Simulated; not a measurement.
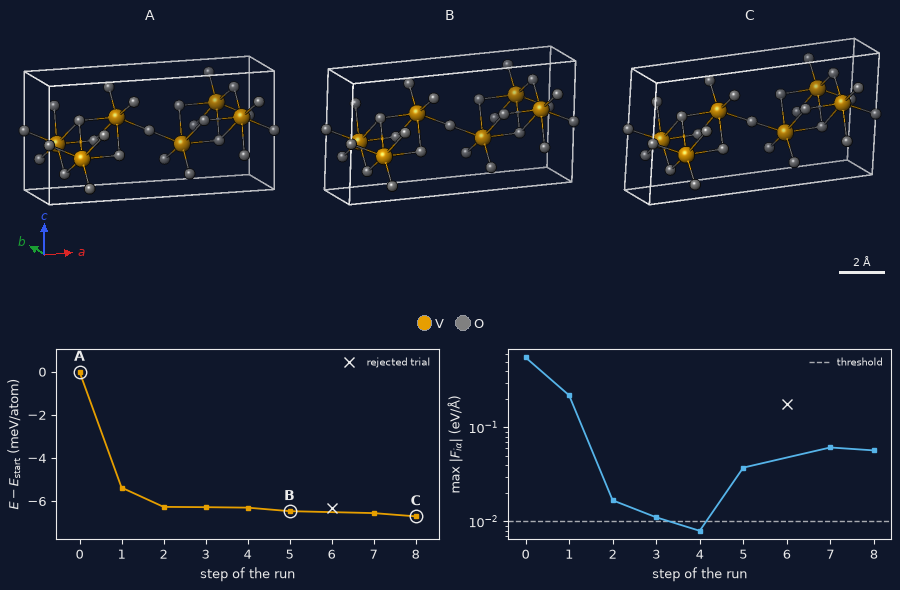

Frames of a relaxation of a crystal of V2O5 (set up in C2/m), marked on the history of the run. The picture is a ball-and-stick view of the conventional cell (2 times the calculation's cell), seen slightly off an axis. Lengths and directions refer to the drawn axes.

Case: volume × 1.03, shape and atoms relaxed.

Method: DFT r2SCAN, scalar-relativistic, plane waves, PAW.

Input file:
```yaml
crystal:
  lattice:
    - [5.5555688178, -1.4509214889, 0.2288821954]
    - [5.5555688178, 1.4509214889, 0.2288821954]
    - [-0.4400707451, 0.0, 5.5395314913]
  atoms:
    - { symbol: V, position: [0.145416289, 0.145416289, 0.3687618818] }
    - { symbol: V, position: [0.854583711, 0.854583711, 0.6312381182] }
    - { symbol: O, position: [0.0, 0.0, 0.5] }
    - { symbol: O, position: [0.6237811356, 0.6237811356, 0.1805694231] }
    - { symbol: O, position: [0.3762188644, 0.3762188644, 0.8194305769] }
    - { symbol: O, position: [0.311306291, 0.311306291, 0.3761299959] }
    - { symbol: O, position: [0.688693709, 0.688693709, 0.6238700041] }
basis:
  ecutwfc: 500
kpoints:
  mp_grid: { grid: [10, 10, 6] }
hamiltonian:
  xc: r2scan
scf:
  occupations: { method: gaussian, width: 0.02 }
output:
  forces: true
  stress: true
  eigenvalues: true
relax:
  adjacent_minimum: "off"
  f_tol: 0.01
  max_steps: 30
  cell: { stress_tol: 0.1, fix: [volume] }
```

Command:
```bash
dft run input.yaml --threads 2 --pin off --max-ram 5120MiB --backend cpu --events-out ev --progress --plain --runs-dir out
```

**Describe the path.**

The run was cut off at its time limit before the relaxation converged, so the last structure is only a point on the way. The largest moves relative to the cell, 0.23 Å, are those of O4 and O5. O5 goes along [−2 0 −1]. By element the largest moves are O 0.23 Å, V 0.10 Å. The drawn cell changes at constant volume: a 11.121 → 11.011 Å (−1.0 %), b 2.902 → 2.874 Å (−1.0 %), c 5.557 → 5.685 Å (+2.3 %), β 92.2° → 85.0°. Near-neighbour distances that change, for instance: V1–V2 3.063 → 3.031 Å, V1–V1 2.902 → 2.874 Å, V1–O7 2.072 → 2.051 Å, V1–O6 1.844 → 1.824 Å. The space group stays C2/m (No. 12). After 7 accepted moves (8 points after the start) the energy has fallen by 6.7 meV per atom. Largest force component: 0.56 eV/Å at the start, 0.057 eV/Å at the end. The pressure goes from −5.55 to −0.04 GPa. The line search rejected the trial step at point 6 of the run, counted from 0. Cost: 5.8 min on 2 threads of Arm Neoverse V2, with other jobs on the host, peak memory 1.1 GiB. From step 0 to 5: O atoms move most (0.12 Å), energy −6.5 meV per atom. From step 5 to 8: O atoms move most (0.11 Å), energy −0.2 meV per atom.

```tsv
step	E − E(0), meV/atom	largest force component, eV/Å	pressure, GPa	note
0	0.00	0.5558	-5.55	
1	-5.37	0.2198	-2.29	
2	-6.26	0.0168	-0.16	
3	-6.28	0.0111	-0.27	
4	-6.30	0.0080	-0.26	
5	-6.46	0.0374	-0.26	
6	-6.30	0.1785	-0.29	rejected
7	-6.55	0.0613	-0.15	
8	-6.70	0.0570	-0.04
```
